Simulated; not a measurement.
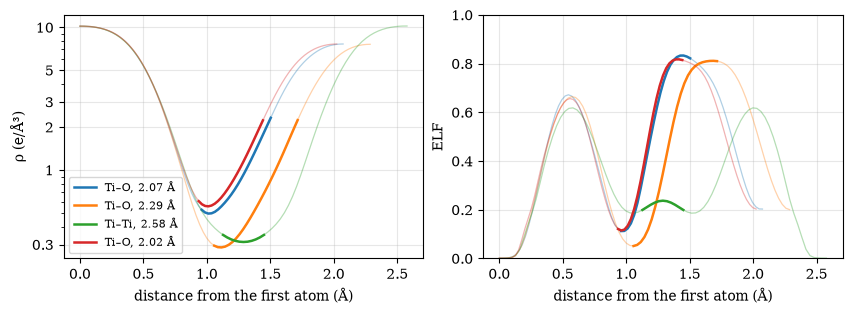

Figure. Ti₂O. Valence pseudo-density and electron localisation function along straight lines between neighbouring atoms. Thin, pale parts lie inside the atomic spheres.

Space group P2/m; a cell that goes back to a database of computed crystals (as listed there, or changed since), not necessarily the ambient phase; started from the database_10 prototype, which need not be the ambient phase; computed without spin polarisation.

The calculation used an electronic-structure code, DFT r2SCAN, scalar-relativistic, plane waves, PAW.

In a PAW calculation such maps are meaningful between the atoms, not at the nuclei.

What can be read from the curves?

Answer. Ti–O (2.07 Å): ρ is about 0.5 e/Å³ halfway; the ELF peaks at about 0.85 in the valence shell of O, 0.6 Å from its nucleus, and is about 0.15 at the midpoint: no localised pair shows between them.
Ti–O (2.29 Å): the density is about 0.29 e/Å³ at the midpoint; the ELF peaks at about 0.80 in the valence shell of O, 0.6 Å from its nucleus, and is about 0.10 at the midpoint (no shared electron pair shows on this line).
Ti–Ti (2.58 Å): the density is about 0.31 e/Å³ at the midpoint; the ELF is about 0.25 at the midpoint; no localised pair shows between them.
Ti–O (2.02 Å): ρ is about 0.56 e/Å³ halfway; the ELF peaks at about 0.80 in the valence shell of O, 0.6 Å from its nucleus, and is about 0.15 at the midpoint; no localised pair shows between them.

Run time: the r2SCAN cell relaxation behind this (9 atoms in its input) took 5.5 min of wall time on 4 threads of Arm Neoverse V1, with a peak memory of 1.4 GiB. Command: `dft run input.yaml --threads 4 --pin off --max-ram 8192MiB --backend cpu --events-out ev --progress --plain --runs-dir out`. The host was shared with other jobs. The program was a development build.
